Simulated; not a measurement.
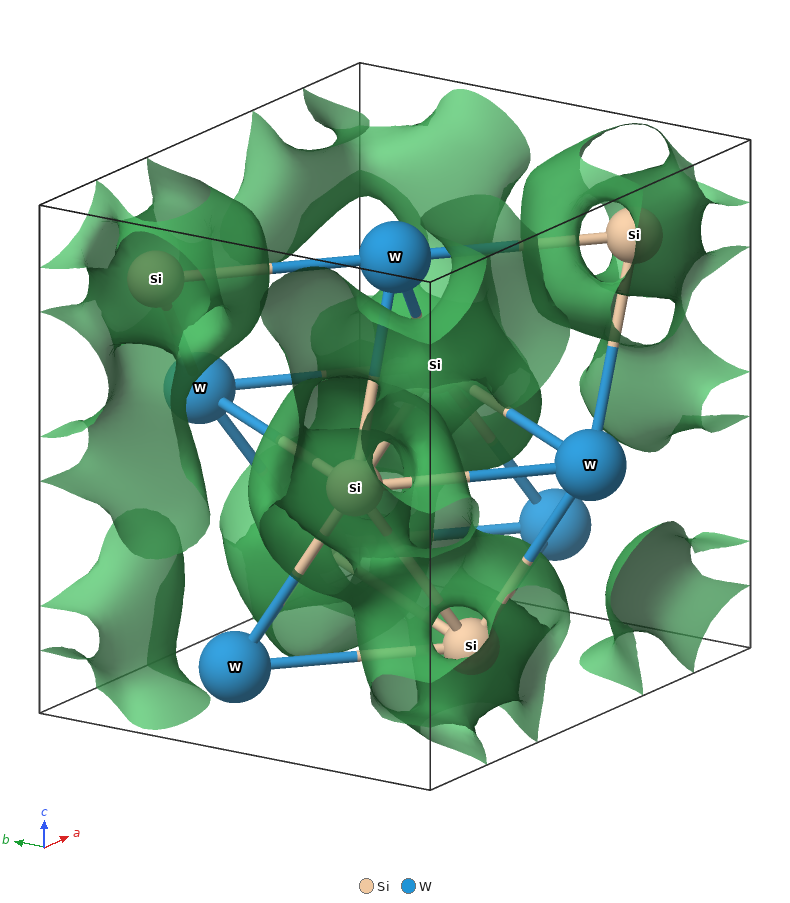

The picture shows: Si2W. Isosurface of the ELF at 0.55 (green), seen at an oblique angle. Core shells and regions of very low density are left out. Sticks mark near contacts.

Space group P6₂22; a cell that goes back to a database of computed crystals (as listed there, or changed since), not necessarily the ambient phase; started from the database structure prototype, which need not be the ambient phase; computed pressure about 5 GPa in this cell.

Method: DFT, PBE, plane waves, PAW.

Core electrons are frozen (PAW), and the valence fields are smoothed inside the atomic spheres.

**Describe the localisation domains.**

The ELF exceeds this value in channels that run through the cell in one direction, counted in one cell of 9 atoms. Any copies at cell faces, edges or corners count once. Profiles from the grid: Si–Si (2.56 Å): the ELF peaks at about 0.70 between the atoms. Si–W (2.58 Å): the ELF peaks at about 0.75 in the valence shell of Si, 0.9 Å from its nucleus, and is about 0.45 at the midpoint.

Timing: the PBE band structure behind this (9 atoms in its input) took 12 s of wall time on 2 threads of AMD EPYC 7R13 (Zen 3), with a peak memory of 0.73 GiB. Command: `dft run input.yaml --threads 2 --pin off --max-ram 20275MiB --backend cpu --events-out ev --progress --plain --runs-dir out`. The host was shared, and the program was a development build.
